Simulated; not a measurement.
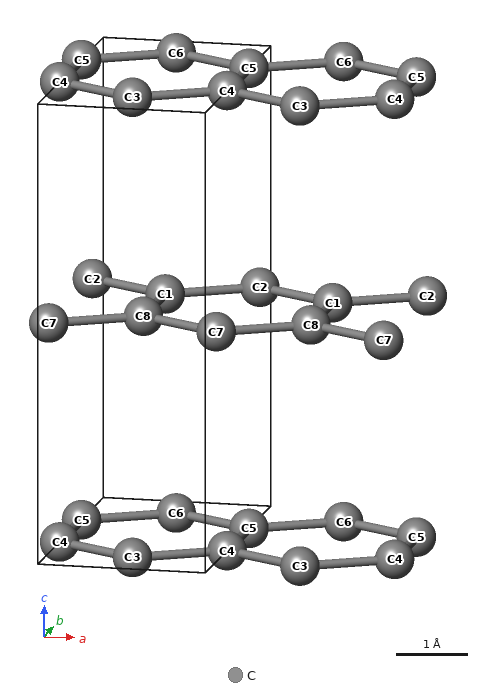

This is a crystal of C (set up in Fmmm). Style: ball-and-stick. Shown: the cell of the calculation, repeated 2 × 1 × 1 with one cell outlined, slightly off an axis.

Computed with an electronic-structure code, DFT LDA, scalar-relativistic, plane waves, PAW. Settings: plane-wave cutoff 420 eV; k-point mesh 14 × 8 × 6; occupations gaussian; smearing width 0.1 eV; no spin polarisation.

Change: Shear of c along a, +3.0 %, is applied. The cell is then held and the atoms relaxed.

What is the effect?

The energy changes by less than 1 meV per atom. The drawn cell changes at constant volume: a unchanged at 2.446 Å, b unchanged at 4.233 Å, c 6.735 → 6.738 Å (0.0 %), β 90.0° → 88.3°. No atom moves by more than 0.005 Å relative to the cell. The space group (tolerance 0.01 Å) goes from Fmmm (No. 69) to C2/m (No. 12).

The changed structure in the same view:

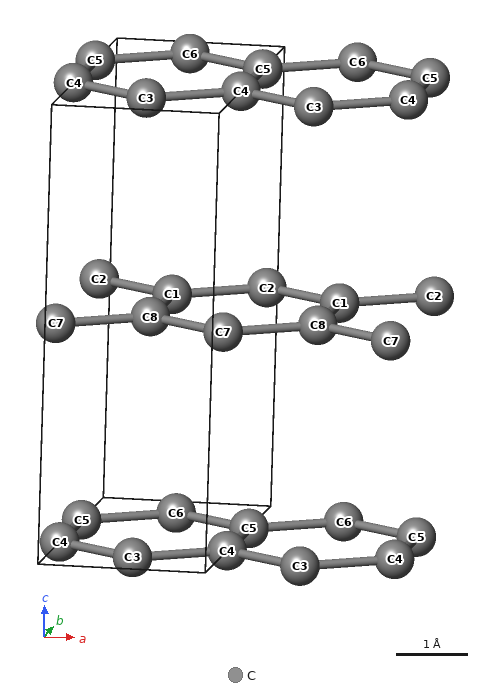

Limits of the set-up: layers or molecules are held without a dispersion correction, so any spacing between them is unreliable.

Wall time of the runs with 8 atoms in the input, where recorded: LDA single point, 22 s on one thread of AMD EPYC 7R43 (Zen 3); LDA relaxation, 34 s on one thread of Intel Xeon Platinum 8259CL (Skylake/Cascade Lake). Each time covers all that its run computed. The hosts were shared, and the program was a development build.
